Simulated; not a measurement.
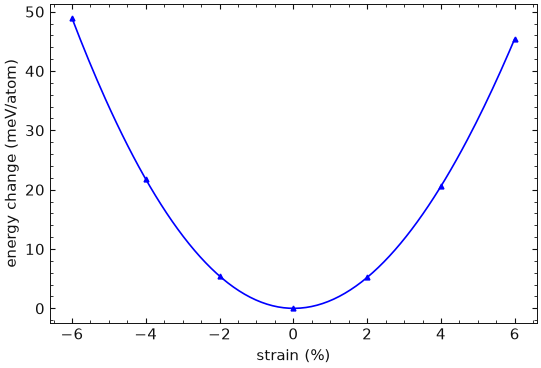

The figure shows the energy change against strain for AlGaN₂, space group P3m1 (No. 156).

Cell as given: a = 3.119 Å, b = 3.119 Å, c = 5.052 Å, α = 90.00°, β = 90.00°, γ = 120.00°; 4 atoms.

Computed with an electronic-structure code: energy, stress and cell of a relaxed crystal along a series of strains, atoms and what the cell freedom names relaxed within the symmetry; plane waves with PAW datasets, Γ-centred k mesh; energies extrapolated to zero smearing. Level: LDA, no spin polarisation.

| setting | value |
| --- | --- |
| wave cutoff | 420 eV |
| k mesh | 12×12×6 |
| occupations | Gaussian |
| smearing width | 0.02 eV |
| strain kind | stretch along c with a and b held |
| cell freedom | cell held, only c stretched |

Q: Is the given structure stable along this path?

A: Yes: the energy rises on both sides of the starting structure, which is therefore a minimum along this path.

The computed values:

```
strain (%)  energy change (meV/atom)
        -6                     48.91
        -4                     21.76
        -2                      5.44
         0                      0.00
         2                      5.21
         4                     20.58
         6                     45.44
```

Wall time of the runs with 4 atoms in the input: LDA single point, 12 s on one thread of Intel Xeon at 2.5 GHz (Skylake/Cascade Lake); LDA relaxation (6 runs), 30 to 60 s each on one thread of Arm Neoverse V1. The times give a sense of scale, and aren't a controlled comparison. The hosts were shared with other jobs. The program was a development build.
